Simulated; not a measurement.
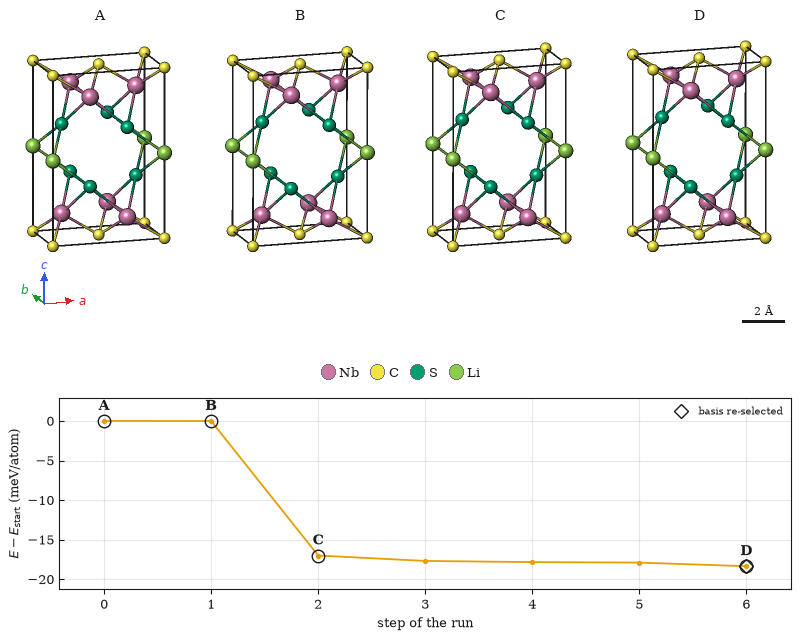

Frames of a relaxation of solid LiNb4C2S4 (set up in P2/m) (coarse preliminary run), marked on the history of the run. Style: ball-and-stick. Shown: the cell of the calculation, reduced to other axes, slightly off an axis. Lengths and directions refer to the drawn axes.

Case: 1 Li put on empty site 1 of 2 host cells, relaxed.

Theory: DFT PBE+D3(BJ), scalar-relativistic, plane waves, PAW. Settings: plane-wave cutoff 420 eV; k-point mesh 6 × 6 × 2; occupations gaussian; smearing width 0.1 eV; no spin polarisation; cell and atoms relaxed; force threshold 0.0325 eV/Å; at most 70 steps.

Question: What happens along the run?

Answer: The largest moves relative to the cell, 0.13 Å, are those of S atoms. By element the largest moves are S 0.13 Å, Nb 0.08 Å. Li and C stay in place. The volume changes by +5.4 %, with a 5.626 → 5.682 Å (+1.0 %), b 3.248 → 3.277 Å (+0.9 %), c 8.454 → 8.745 Å (+3.4 %). Among the contacts that change: Li–S 2.341 → 2.467 Å, Nb–Nb 3.248 → 3.314 Å, Nb–Nb 3.031 → 2.980 Å, Nb–S 2.488 → 2.530 Å. Among the angles between lasting bonds that change: Li–S–Li 87.9° → 83.2°, S–Li–S 87.9° → 83.2°, S–Li–S 92.1° → 96.8°. The space group stays P2/m (No. 10). After 5 accepted moves (6 points after the start) the energy has fallen by 18.3 meV per atom. Largest force component: 0.82 eV/Å at the start, 0.02 eV/Å at the end. Pressure: 3.23 GPa at the start and 0.00 GPa at the end. The SCF was repeated once at an unchanged geometry on a basis and grid sized afresh for the cell, which shifted the energy by 0.5 meV per atom at most. Cost: 73 s on 2 threads of Arm Neoverse V1 (shared host), peak memory 0.59 GiB. From step 0 to 1: S atoms move most (0.10 Å), volume +4.5 %, energy 0.0 meV per atom. From step 1 to 2: Nb atoms move most (0.03 Å), volume −0.2 %, energy −17.0 meV per atom. From step 2 to 6: S atoms move most (0.04 Å), volume +1.1 %, energy −1.4 meV per atom.

Limits of the set-up: the k-point mesh is coarse for a cell with partly filled bands.
